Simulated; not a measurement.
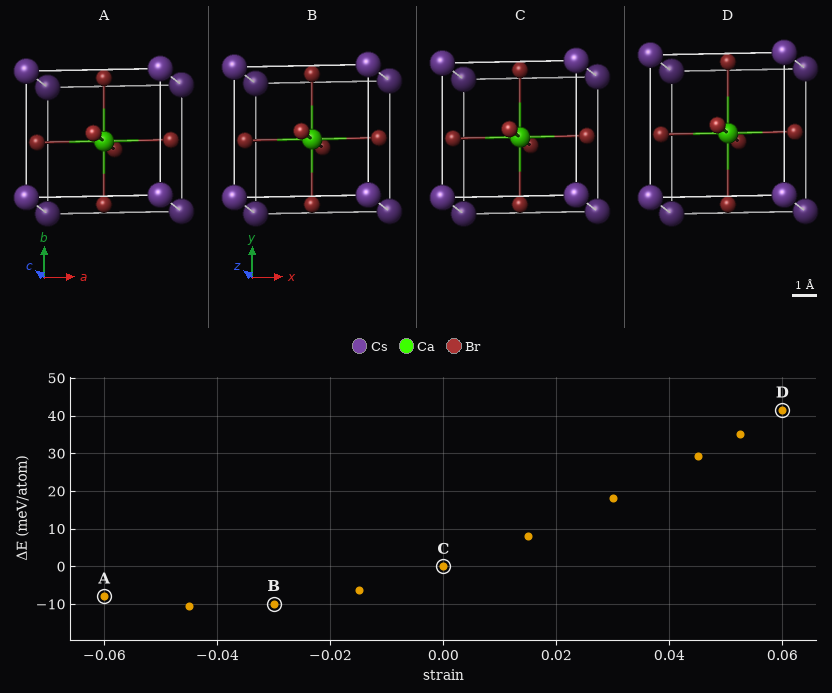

Solid CsCaBr3 (Pm-3m): the cell is strained along y alone, with the atoms kept at their fractional coordinates. x, y and z are the Cartesian axes of the input. The lettered frames are marked on the plot. Style: ball-and-stick. Shown: the cell of the calculation, along the c axis, with a slight tilt.

These are results of DFT LDA, scalar-relativistic, plane waves, PAW, not measurements. Set-up: plane-wave cutoff 420 eV; k-point mesh 4 × 4 × 4; occupations gaussian; smearing width 0.05 eV; no spin polarisation. Energies (free energies at the smearing named) are counted from the cell as listed in its source, which wasn't relaxed.

Q: Read off the main features of the energy profile.

A: The lowest computed point lies at the strain −0.045 (−10.6 meV/atom). The end points stand at −7.9 meV/atom (−0.06) and 41.5 meV/atom (0.06). The unrelaxed reference is under a pressure of −2.1 GPa, which tilts the curve. The distortion takes the space group from Pm-3m to P4/mmm. At the strain −0.06 the cell of the drawing goes b 5.709 → 5.366 Å.

Run times: 10 of the runs behind this (LDA single point; inputs of 5 atoms) took 2.9 to 5.2 s of wall time each (median 4.5 s), on one thread (processor not recorded). The program was a development build.
